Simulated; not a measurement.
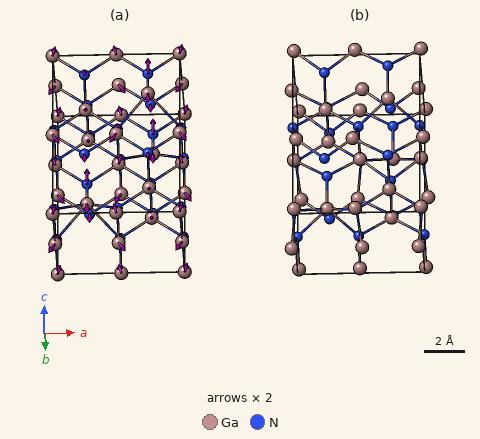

The structure of a defect cell of composition Ga7N8 (cell charge −3) (started half-way along a vacancy jump, in the symmetry of that start) before (left) and after (right) a relaxation, at one scale. The purple arrows give the displacements, magnified 2 times.

The picture is a ball-and-stick view of the conventional cell (2 times the calculation's cell), seen from a free direction. Lengths and directions refer to the drawn axes.

Level of theory: DFT PBE, scalar-relativistic, plane waves, PAW.

Input
```yaml
crystal:
  lattice:
    - [0.0, 4.5484769843, -4.5484769843]
    - [4.5484769843, 4.5484769843, 0.0]
    - [4.5484769843, 0.0, -4.5484769843]
  atoms:
    - { symbol: Ga, position: [0.0, 0.25, 0.5] }
    - { symbol: Ga, position: [0.5, 0.0, 0.5] }
    - { symbol: Ga, position: [0.5, 0.5, 0.5] }
    - { symbol: Ga, position: [0.0, 0.0, 1.0] }
    - { symbol: Ga, position: [0.0, 0.5, 1.0] }
    - { symbol: Ga, position: [0.5, 0.0, 1.0] }
    - { symbol: Ga, position: [0.5, 0.5, 1.0] }
    - { symbol: "N", position: [0.125, 0.125, 0.125] }
    - { symbol: "N", position: [0.125, 0.625, 0.125] }
    - { symbol: "N", position: [0.625, 0.125, 0.125] }
    - { symbol: "N", position: [0.625, 0.625, 0.125] }
    - { symbol: "N", position: [0.125, 0.125, 0.625] }
    - { symbol: "N", position: [0.125, 0.625, 0.625] }
    - { symbol: "N", position: [0.625, 0.125, 0.625] }
    - { symbol: "N", position: [0.625, 0.625, 0.625] }
total_charge: -3
basis:
  ecutwfc: 420
kpoints:
  mp_grid: { grid: [4, 4, 4] }
hamiltonian:
  xc: pbe
scf:
  occupations: { method: gaussian, width: 0.05 }
output:
  forces: true
  stress: true
  eigenvalues: true
  write_density: true
  write_potential: true
  elf: true
  volumetric_format: npy
relax:
  adjacent_minimum: "off"
  f_tol: 0.02
  max_steps: 60
  escape_saddle: false
```

Command:
```bash
dft run input.yaml --threads 4 --pin off --max-ram 9216MiB --backend cpu --events-out ev --progress --plain --runs-dir out
```

What changed between the two?

Answer. After 5 accepted moves (6 points after the start) the energy has fallen by 20.220 eV per cell of the calculation. The largest force component goes from 93 to 0.016 eV/Å. 1 step only repeated the SCF at the same geometry. The largest move is that of N12, 0.46 Å along +c. By element the largest moves are N 0.46 Å, Ga 0.31 Å. The cell stays as it was. Some distances before and after: Ga1–N12 1.137 → 1.879 Å, Ga1–N14 2.543 → 2.254 Å, Ga3–N13 1.970 → 1.827 Å, Ga3–N11 1.970 → 2.055 Å. Among the angles between lasting bonds that change: N14–Ga3–N15 109.5° → 88.5°, N14–Ga2–N15 109.5° → 127.7°, N13–Ga3–N14 109.5° → 122.0°.

Limits of the set-up: the periodic images lie only 6.4 Å apart, so the values are limited by the cell's size; the cell is charged, on a uniform background, and energies carry no finite-size correction.

The PBE relaxation behind this (15 atoms in its input) took 1.9 min (wall time) on 4 threads of Arm Neoverse N1, with a peak memory of 0.77 GiB. The host was shared, and the program was a development build.
